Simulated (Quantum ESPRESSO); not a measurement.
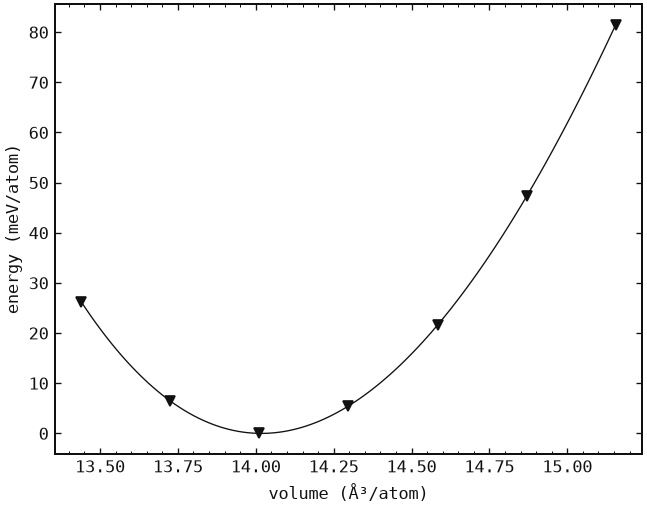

Plotted: energy against volume.

How it was computed, with Quantum ESPRESSO 7.5: plane-wave DFT, no spin polarisation; energies at scaled volumes of the given cell, shape and fractions fixed, counted from the fit's minimum, third-order Birch-Murnaghan fit. Level: PBEsol.

**For which of these solids was it computed?**
A. Tc, P6_3/mmc (No. 194)
B. BN, F-43m (No. 216)
C. Nb, Im-3m (No. 229)

A, Tc: energy from 0.00 meV/atom to 81.43 meV/atom, V0 14.02 Å³/atom, B0 326 GPa. The others give: BN, energy from 0.16 meV/atom to 36.73 meV/atom, V0 5.868 Å³/atom, B0 385 GPa; Nb, energy from 0 meV/atom to 101 meV/atom, V0 17.62 Å³/atom, B0 181 GPa.

For Tc, limits of the calculation: the atomic fractions, and in a volume scan the shape, are frozen while scaling, which makes layered, chain and framework solids too stiff.

Timing: 3 timed runs behind this (PBEsol equation of state) took 53 s to 3.6 min of wall time each, on one thread of Arm Neoverse V2 or Intel Xeon Platinum 8488C (Sapphire Rapids). Launch command: `OMP_NUM_THREADS=1 pw.x -in pw.in > pw.out`. The hosts were shared with other jobs.
